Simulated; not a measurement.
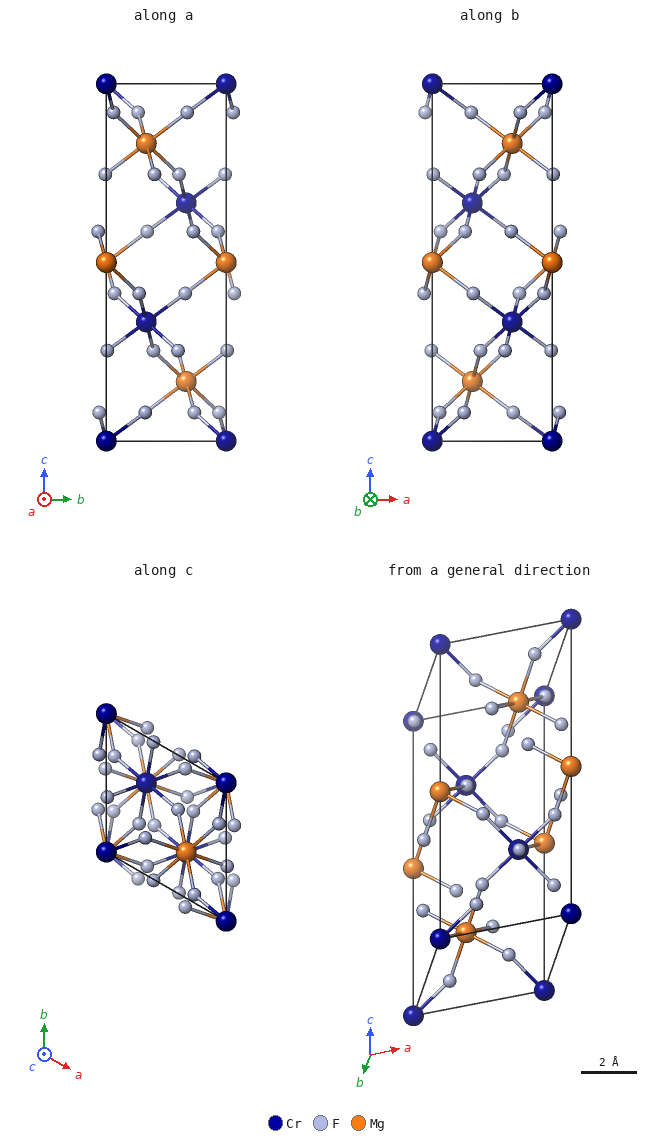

This ball-and-stick model is shown along the a axis, along the b axis, along the c axis and from a general direction. The wireframe shows the conventional unit cell.

Cell constants: a = 5.084 Å, b = 5.084 Å, c = 13.125 Å, α = 90.00°, β = 90.00°, γ = 120.00°.

Give the chemical formula.

MgCrF6. The cell holds 3 Mg, 3 Cr, 18 F, counting shared atoms by their share.

What kind of lattice is this?

Rhombohedral (trigonal R) lattice; the crystal system is trigonal.

What is the coordination of F?

One Cr and one Mg in a bent arrangement (about 1.8 Å to Cr, 2.0 Å to Mg).

How is Mg coordinated?

Six F in an octahedral arrangement at about 2.0 Å.

How do the bonded atoms link up through the crystal?

The bonds build a three-dimensional framework.

About the cell: it is a structure as deposited in the Crystallography Open Database, scaled to 99.6 % of the listed volume, and it is unrelaxed. It was run through an electronic-structure code as a DFT input.

Time and hardware: the run behind this (16 atoms in its input) took 60 s on 2 threads (processor not recorded). The program was a development build.
